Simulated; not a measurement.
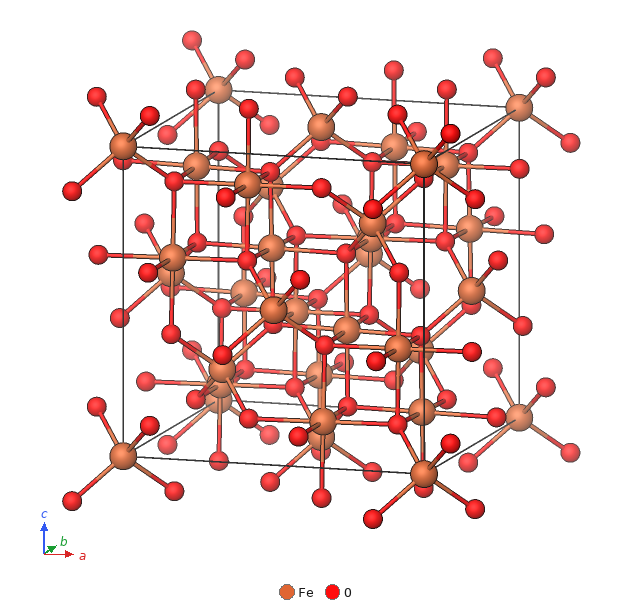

Ball-and-stick drawing of the structure, looking slightly off an axis. The conventional unit cell is outlined; an atom on or near a face, edge or corner is repeated at each equivalent position. Some atoms of the next cells are drawn as well.

Size of the cell: a = 8.40 Å, b = 8.40 Å, c = 8.40 Å, α = 90.00°, β = 90.00°, γ = 90.00°.

Bonds shown: Fe–O up to 2.57 Å (cut-off distances).

The composition is Fe₃O₄.

Give the crystal system and centring.

Face-centred cubic.

What is the coordination of O?

Four Fe at about 1.9 to 2.1 Å.

How far does the bonding extend?

The bonds build a three-dimensional framework.

Provenance: a structure as deposited in the Crystallography Open Database. A calculation with the program used it as input.

Timing: the run behind this (14 atoms in its input) took 3.1 s on 4 threads (processor not recorded). The program was a development build.
